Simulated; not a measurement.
A series of calculations on Ge

## 1. Relaxation

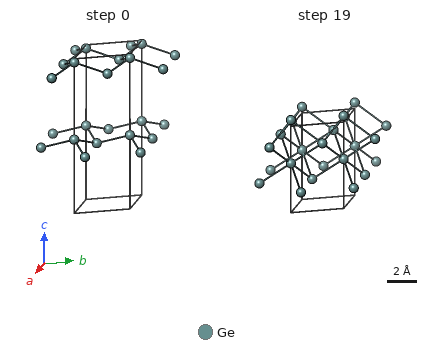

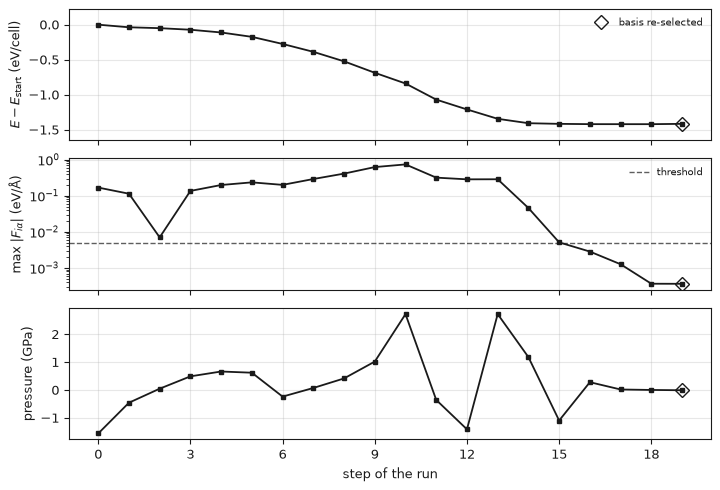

First and last geometry of a relaxation of solid Ge (set up in P6_3mc), with the history of the run. The picture is a ball-and-stick view of the cell of the calculation, seen slightly off an axis.

All numbers below come from DFT PBEsol, scalar-relativistic, plane waves, PAW.

Input file:
```yaml
crystal:
  lattice:
    - [4.0504045371, 0.0, 0.0]
    - [-2.0252022686, 3.5077532247, 0.0]
    - [0.0, 0.0, 10.993359]
  atoms:
    - { symbol: Ge, position: [0.0, 0.0, 0.977452] }
    - { symbol: Ge, position: [0.0, 0.0, 0.477452] }
    - { symbol: Ge, position: [0.33333333, 0.66666667, 0.914848] }
    - { symbol: Ge, position: [0.66666667, 0.33333333, 0.414848] }
basis:
  ecutwfc: 420
kpoints:
  mp_grid: { grid: [12, 12, 4] }
hamiltonian:
  xc: pbesol
scf:
  occupations: { method: gaussian, width: 0.1 }
output:
  forces: true
  stress: true
  eigenvalues: true
  write_density: true
  write_potential: true
  elf: true
  volumetric_format: npy
relax:
  adjacent_minimum: "off"
  f_tol: 0.005
  max_steps: 80
  cell: { stress_tol: 0.05 }
```

Launched with:
```bash
dft run input.yaml --threads 2 --pin off --max-ram 5120MiB --backend cpu --events-out ev --progress --plain --runs-dir out
```

Q: What do the curves and the structures tell?

A: It converged. After 18 accepted moves (19 points after the start) the energy has fallen by 1.416 eV per cell of the calculation. Largest force component: 0.17 eV/Å at the start, 0.00036 eV/Å at the end. Pressure: −1.56 GPa at the start and −0.01 GPa at the end. The SCF was repeated once at an unchanged geometry on a basis and grid sized afresh for the cell, which shifted the energy by 4.5 meV per cell of the calculation at most. The largest moves relative to the cell, 0.58 Å, are those of Ge1, Ge2, Ge3 and Ge4. Ge4 goes along −c. The drawn cell changes as follows: a = b 4.050 → 3.837 Å (−5.3 %), c 10.993 → 6.150 Å (−44.1 %); the volume changes by −49.8 %. Near-neighbour distances that change, for instance: Ge1–Ge4 5.347 → 2.696 Å, Ge1–Ge3 2.438 → 2.697 Å. New near contacts form: Ge1–Ge4 (5.35 → 2.70 Å), Ge2–Ge3 (5.35 → 2.70 Å). Bond angles that change, for instance: Ge3–Ge1–Ge3 112.4° → 90.7°. The space group (tolerance 0.01 Å) goes from P6_3mc (No. 186) to P6_3/mmc (No. 194). Cost: 3.7 min on 2 threads of Intel(R) Xeon(R) Platinum 8488C (Sapphire Rapids), on a shared host, peak memory 0.6 GiB.

## 2. Relaxation

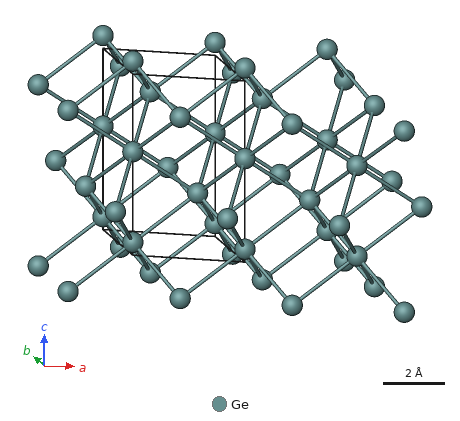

This is the input geometry for a relaxation of crystalline Ge (set up in P6_3/mmc). Style: ball-and-stick. Shown: the cell of the calculation, repeated 2 × 1 × 1 with one cell outlined, slightly off an axis.

The calculation used DFT PBEsol, scalar-relativistic, plane waves, PAW.

Input file:
```yaml
crystal:
  lattice:
    - [3.8369656811, 0.0, 0.0]
    - [-1.9184828406, 3.3229097532, 0.0]
    - [0.0, 0.0, 6.1504743637]
  atoms:
    - { symbol: Ge, position: [0.0, 0.0, 1.0711871627] }
    - { symbol: Ge, position: [0.0, 0.0, 0.5711871627] }
    - { symbol: Ge, position: [0.3333333333, 0.6666666667, 0.8211128373] }
    - { symbol: Ge, position: [0.6666666667, 0.3333333333, 0.3211128373] }
basis:
  ecutwfc: 420
kpoints:
  mp_grid: { grid: [12, 12, 8] }
hamiltonian:
  xc: pbesol
scf:
  occupations: { method: gaussian, width: 0.1 }
output:
  forces: true
  stress: true
  eigenvalues: true
relax:
  adjacent_minimum: "off"
  f_tol: 0.005
  max_steps: 80
  cell: { stress_tol: 0.05 }
```

Run as
```bash
dft run input.yaml --threads 2 --pin off --max-ram 5120MiB --backend cpu --events-out ev --progress --plain --runs-dir out
```

### Predict the outcome.

The atoms keep their places relative to the cell (all moves are under 0.005 Å). Cell: a = b 3.837 → 3.797 Å (−1.0 %), c 6.150 → 6.249 Å (+1.6 %). Volume −0.5 %. Near-neighbour distances that change, for instance: Ge1–Ge3 2.697 → 2.692 Å. The space group stays P6_3/mmc (No. 194). After 3 accepted moves (5 points after the start) the energy has fallen by 0.8 meV per atom. The largest force component goes from 0.00071 to under 0.0001 eV/Å. Pressure: −0.06 GPa at the start and −0.01 GPa at the end. The line search rejected the trial step at point 2 of the run, counted from 0. At 1 point the geometry stayed and the basis and grid were re-selected for the new cell (energy shift of less than 0.05 meV per atom at most each time).

History of the run:

```
step  E − E(0), meV/atom  largest force component, eV/Å  pressure, GPa  volume, Å³/atom                      note
   0                0.00                         0.0007          -0.06           19.604                          
   1               -0.49                         0.0006          -0.08           19.581                          
   2               -0.29                         0.0008           0.47           19.289                  rejected
   3               -0.80                         0.0001          -0.18           19.554                          
   4               -0.84                         0.0000          -0.01           19.507                          
   5               -0.83                         0.0000          -0.01           19.507  same geometry, new basis
```

After the run, drawn alike:

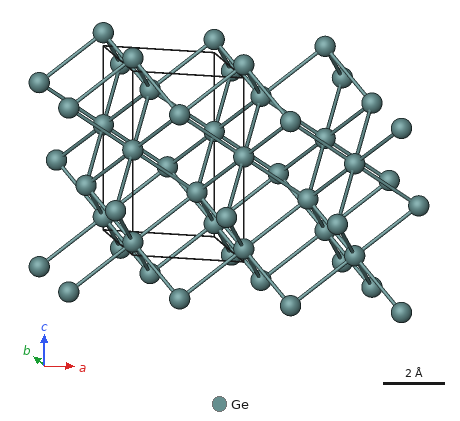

## 3. Energy map

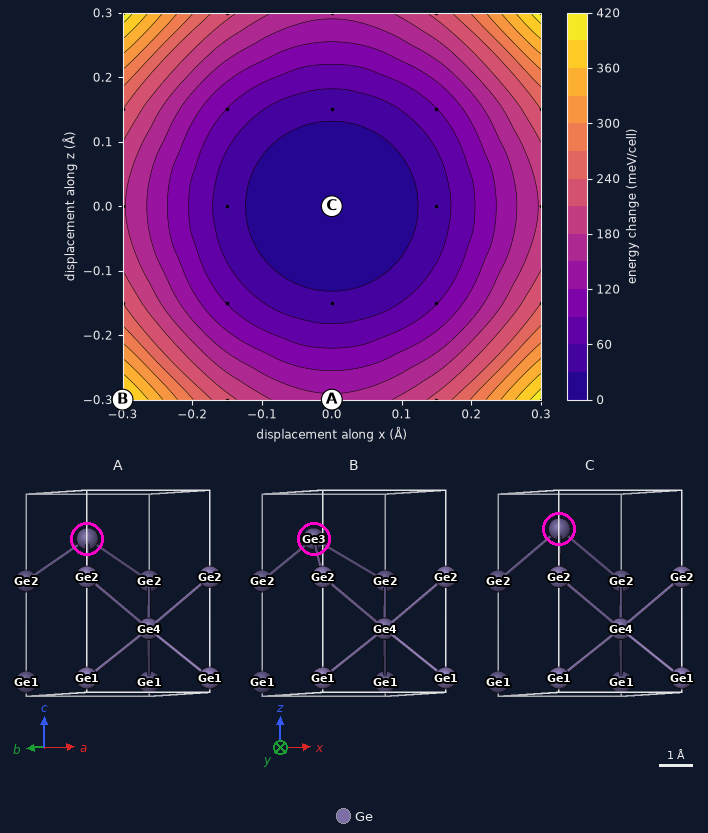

A scan of solid Ge (P6_3/mmc): Ge3 (one in each cell of 4 atoms) is moved over the plane of the Cartesian directions x and z, all else fixed. The map is interpolated between the computed points (dots). The lettered frames are marked on it. A ball-and-stick model of the cell of the calculation, seen nearly along the normal of the scanned plane. The ringed atoms are those of the scanned coordinates.

Method: DFT PBEsol, scalar-relativistic, plane waves, PAW. Set-up: plane-wave cutoff 420 eV; k-point mesh 12 × 12 × 8; occupations gaussian; smearing width 0.15 eV; no spin polarisation. Energies (free energies at the smearing named) are counted from the relaxed crystal.

### Describe the energy landscape.

In pairs of (displacement along x (Å); displacement along z (Å)): the lowest computed point lies at (0.00, 0.00) (0 meV/cell), the highest at (−0.30, −0.30), (−0.30, 0.30), (0.30, 0.30), (0.30, −0.30) (410 meV/cell).  Over the ranges scanned the energy rises by about as much along both axes. The frames lie at A (0.00, −0.30): 158 meV/cell, B (−0.30, −0.30): 410 meV/cell, C (0.00, 0.00): 0 meV/cell.
